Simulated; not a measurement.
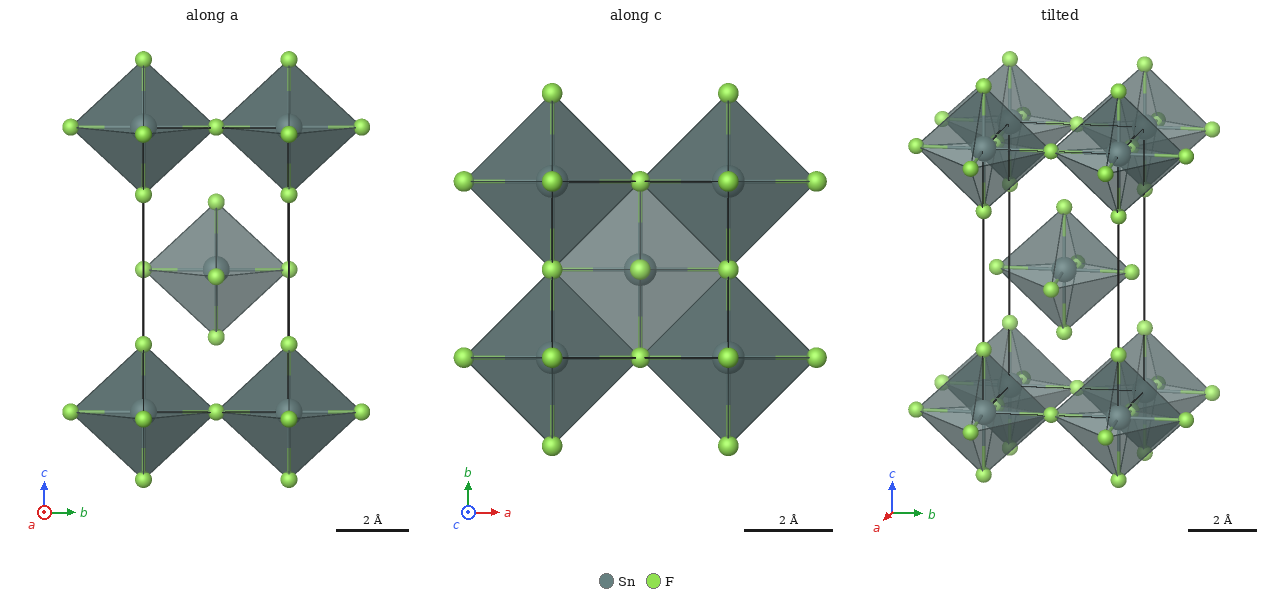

Polyhedral representation of a periodic structure, projected along the a axis, along the c axis and slightly off an axis. Lines trace the edges of the conventional unit cell. Some atoms of the next cells are drawn as well.

The structure is one of SnF$_{4}$. Its lattice is body-centred orthorhombic, its space group Imm2 (No. 44). Cell content: 2 Sn, 8 F, that is 2 formula units. The polyhedra are SnF6 octahedra; they share corners. About every Sn there are six F in a distorted octahedral arrangement at about 1.9 to 2.0 Å. Within bonding distance, the neighbour counts come to F 1 to 2 (mean 1.5). The bonds build SnF4 layers parallel to (001).

Its origin is a structure as deposited in the Crystallography Open Database. The cell was then strained or its atoms displaced on purpose. An electronic-structure calculation with the program was run on it.

The PBEsol single point behind this (5 atoms in its input) took 24 s on one thread of Arm Neoverse V1, with a peak memory of 0.42 GiB. The host was shared, and the program was a development build.
